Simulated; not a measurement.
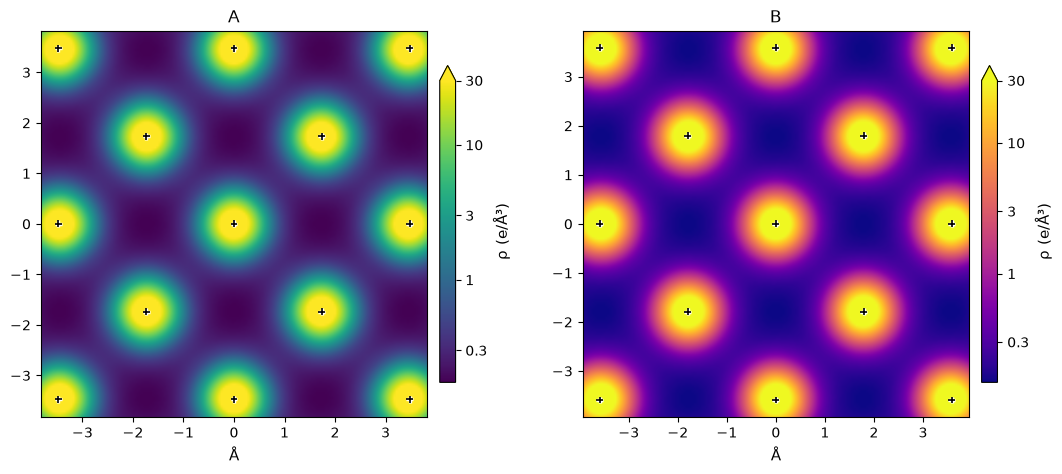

The valence charge density (pseudo) of 2 systems, each on a plane through atoms (crosses mark nuclei in the plane).

These are results of Kohn-Sham DFT of a periodic cell, HSE06, built-in PAW, not measurements.

System 1: Cu, the (001) plane of the conventional cell. Space group Fm-3m; computed pressure about 6 GPa in this cell.

System 2: Ni, the (010) plane of the conventional cell. Space group Fm-3m; a cell that goes back to a database of computed crystals (as listed there, or changed since), not necessarily the ambient phase; computed pressure about 4 GPa in this cell; spin-polarised.

```
Ni
1.0
     3.47515    0.00000    0.00000
     0.00000    3.47515    0.00000
     0.00000    0.00000    3.47515
Ni
4
Direct
  0.00000 0.00000 0.00000
  0.50000 0.50000 0.00000
  0.50000 0.00000 0.50000
  0.00000 0.50000 0.50000
```

Question: Which map belongs to which system?

Answer: Panel A is system 2, Ni: the plane holds Ni. Ni–Ni (2.46 Å): ρ at the midpoint is about 0.33 e/Å³. Panel B is system 1, Cu: the plane holds Cu. Cu–Cu (2.54 Å): the density is about 0.26 e/Å³ at the midpoint.

Of two timed runs behind this (HSE06 single point), the shorter needed 13 s of wall time and the longer 22 s, on one NVIDIA H100 GPU, with 2 threads of AMD EPYC 7R13 (Zen 3). The hosts were shared with other jobs. The program was a development build.
